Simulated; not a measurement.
TiPd

Input file:

```
crystal:
  lattice:
    - [3.158657075, 0.0, 0.0]
    - [0.0, 3.158657075, 0.0]
    - [0.0, 0.0, 3.158657075]
  atoms:
    - { symbol: Pd, position: [0.0, 0.0, 0.0] }
    - { symbol: Ti, position: [0.5, 0.5, 0.5] }
hamiltonian:
  xc: pbe
  pseudopotentials: { kind: paw }
kpoints:
  mp_grid: { grid: [8, 8, 8] }
scf:
  occupations: { method: fermi_dirac, width: 0.05 }
output:
  forces: true
  stress: true
  eigenvalues: true
  write_density: true
  write_potential: true
  elf: true
  volumetric_format: npy
```

Run with:

```sh
dft run input.yaml --threads 2 --pin off --max-ram 5120MiB --backend cpu --events-out ev --progress --plain --runs-dir out
```

Below, planes, directions and counts refer to the conventional cell (a = 3.16 Å, b = 3.16 Å, c = 3.16 Å, α = 90.00°, β = 90.00°, γ = 90.00°).

Space group Pm-3m; computed pressure about 3 GPa in this cell.

These are results of Kohn-Sham DFT of a periodic cell, PBE, built-in PAW, not measurements.

Question: What will maps of the valence pseudo-density and electron localisation function show?

Answer: Ti–Pd (2.74 Å): ρ at the midpoint is about 0.28 e/Å³; the ELF is about 0.25 at the midpoint (no shared electron pair shows on this line).

Question: Does the calculation make it a metal, or give it a gap?

Answer: It has no gap at the Fermi level in this calculation.

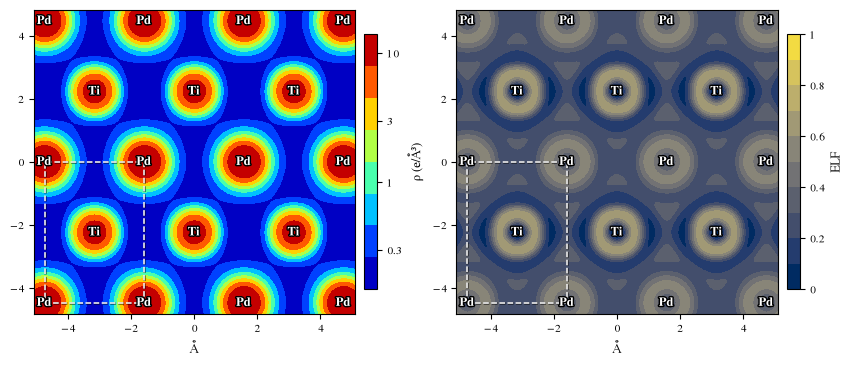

Computed valence pseudo-density and electron localisation function on the (110) plane of the conventional cell, in this order. 
